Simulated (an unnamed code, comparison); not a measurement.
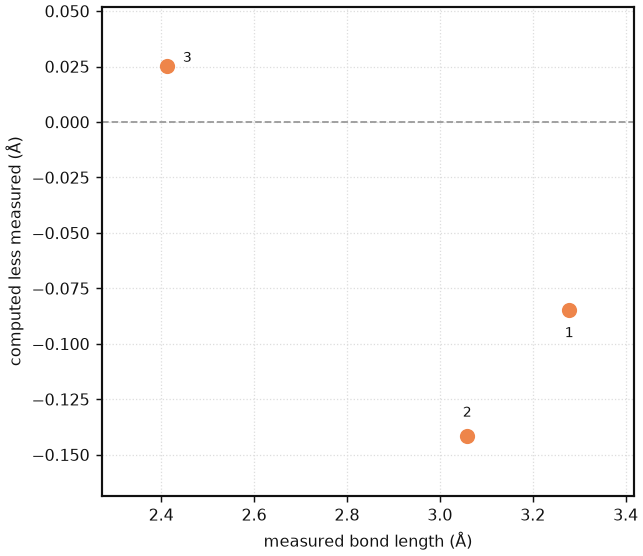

The picture above shows the comparison of calculated and measured values of the bond length for CsAuBr₃ (tetragonal distorted perovskite), space group I4/mmm (No. 139). The deviations are plotted against the measured values. Points: 1 = Au(a)-Br(e) no.4; 2 = Au(b)-Br(h) no.3; 3 = Au(b)-Br(e) no.1.

Computed with the unnamed code: density functional and related methods for the ideal system with static nuclei, beside a published experiment.

measurement temperature 298 K; method PBEsol; wave cutoff 420 eV; k mesh 8x8x8.

The measurement: single-crystal X-ray diffraction; bulk crystal.

Q: How well does the calculation follow the measurement?

A: The mean deviation, computed less measured, is −0.067 Å and the mean absolute deviation 0.084 Å.

Q: Which value is missed most?

A: The largest miss is that of Au(b)-Br(h) no.3: 2.917 computed against 3.059 Å measured.

Notes kept with the whole set of runs made for this paper; some concern runs or levels that aren't shown here:
- Cells, moduli and phonons were computed without spin-orbit coupling.
- A check of the database entry that serves as start cell says: differs from other determinations; not checked by hand. It is no reference to that extent; relaxed levels don't depend on it.
- Plain PBE (with or without D3, U or spin-orbit coupling) is not among the levels shown.
- r2SCAN is not among the levels shown.

The computed values:

```json
{"value": "Au(a)-Br(e) no.4", "computed bond length (Å)": "3.194", "measured": "3.279"}
{"value": "Au(b)-Br(h) no.3", "computed bond length (Å)": "2.917", "measured": "3.059"}
{"value": "Au(b)-Br(e) no.1", "computed bond length (Å)": "2.437", "measured": "2.412"}
```

Run times: 6 of the runs behind this (unnamed code; inputs of 10 atoms) took 11 s to 3.5 min of wall time each (median 1.9 min), on 4 threads of Intel Xeon at 2.5 GHz (Skylake/Cascade Lake). For example: PBEsol single point, 20 s; PBEsol cell relaxation (2 runs), 1.8 to 2.8 min each. Launch command: `dft run input.yaml --threads 4 --pin off --max-ram 10240MiB --backend cpu --events-out ev --progress --plain --runs-dir out`. The times give a sense of scale, and aren't a controlled comparison. The hosts were shared, so the times are rough. The unnamed code was a development build.
